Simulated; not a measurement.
**K2TiCl6: density, localisation and related maps**

```
CELL_PARAMETERS angstrom
10.02371 0.00000 0.00000
0.00000 10.02371 0.00000
0.00000 0.00000 10.02371
ATOMIC_POSITIONS crystal
K 0.25000 0.25000 0.25000
K 0.75000 0.75000 0.25000
K 0.75000 0.25000 0.75000
K 0.25000 0.75000 0.75000
K 0.75000 0.25000 0.25000
K 0.25000 0.75000 0.25000
K 0.25000 0.25000 0.75000
K 0.75000 0.75000 0.75000
Ti 0.00000 0.00000 0.00000
Ti 0.50000 0.50000 0.00000
Ti 0.50000 0.00000 0.50000
Ti 0.00000 0.50000 0.50000
Cl 0.23533 0.00000 0.00000
Cl 0.73533 0.50000 0.00000
Cl 0.73533 0.00000 0.50000
Cl 0.23533 0.50000 0.50000
Cl 0.00000 0.23533 0.00000
Cl 0.50000 0.73533 0.00000
Cl 0.50000 0.23533 0.50000
Cl 0.00000 0.73533 0.50000
Cl 0.76467 0.00000 0.00000
Cl 0.26467 0.50000 0.00000
Cl 0.26467 0.00000 0.50000
Cl 0.76467 0.50000 0.50000
Cl 0.50000 0.26467 0.00000
Cl 0.00000 0.76467 0.00000
Cl 0.00000 0.26467 0.50000
Cl 0.50000 0.76467 0.50000
Cl 0.00000 0.00000 0.23533
Cl 0.50000 0.50000 0.23533
Cl 0.50000 0.00000 0.73533
Cl 0.00000 0.50000 0.73533
Cl 0.50000 0.00000 0.26467
Cl 0.00000 0.50000 0.26467
Cl 0.00000 0.00000 0.76467
Cl 0.50000 0.50000 0.76467
```

Space group Fm-3m; started from the database_225 prototype, which need not be the ambient phase; computed without spin polarisation.

These are results of DFT PBE, scalar-relativistic, plane waves, PAW, not measurements.

In a PAW calculation such maps are meaningful between the atoms, not at the nuclei.

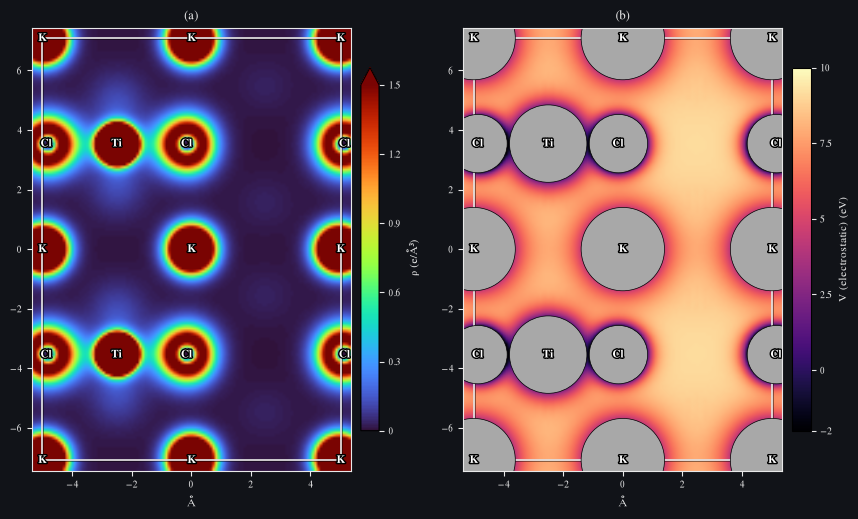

Figure 1. (a) valence pseudo-density; (b) electrostatic potential energy of an electron on the (011) plane of the conventional cell. Grey discs cover the atomic cores in the potential map.

> What does the map show?

The plane passes through K, Ti and Cl nuclei. Ti–Cl (2.36 Å): ρ at the midpoint is about 0.52 e/Å³. K–Cl (3.55 Å): ρ is about 0.04 e/Å³ halfway. Between the atoms the lowest density in this plane is 0.004 e/Å³. Outside the cores the potential energy rises away from the atoms and is highest about 2.5 Å from the nearest atoms; its zero is arbitrary.

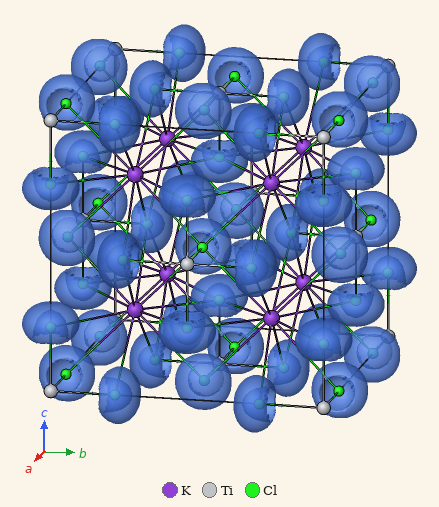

Figure 2. Isosurface of the ELF at 0.85 (blue), seen slightly off an axis. Only the valence region is drawn (cores and ρ < 0.01 e/Å³ removed). Sticks mark near contacts.

> Identify the bonds, lone pairs and shells in this picture.

At this value the surface marks out 24 regions wrapped around Cl (the valence shell of each), counted in one cell of 36 atoms. Regions shared between cells count once.


Ti–Cl (2.36 Å): the ELF peaks at about 0.85 in the valence shell of Cl, 0.8 Å from its nucleus, and is about 0.45 at the midpoint. K–Cl (3.55 Å): the ELF is about 0 at the midpoint; a largely ionic contact.

> Metal or insulator at this level of theory?

It is gapped, with a Kohn–Sham gap of 2.1 eV at the computed k-points (the band edges may lie off the mesh, which would make the gap smaller).

Timing: the PBE cell relaxation behind this (9 atoms in its input) took 43 s of wall time on one thread of Arm Neoverse V2, with a peak memory of 0.53 GiB. Command: `dft run input.yaml --threads 1 --pin off --max-ram 2560MiB --backend cpu --events-out ev --progress --plain --runs-dir out`. The host was shared, so the time is rough. The program was a development build.
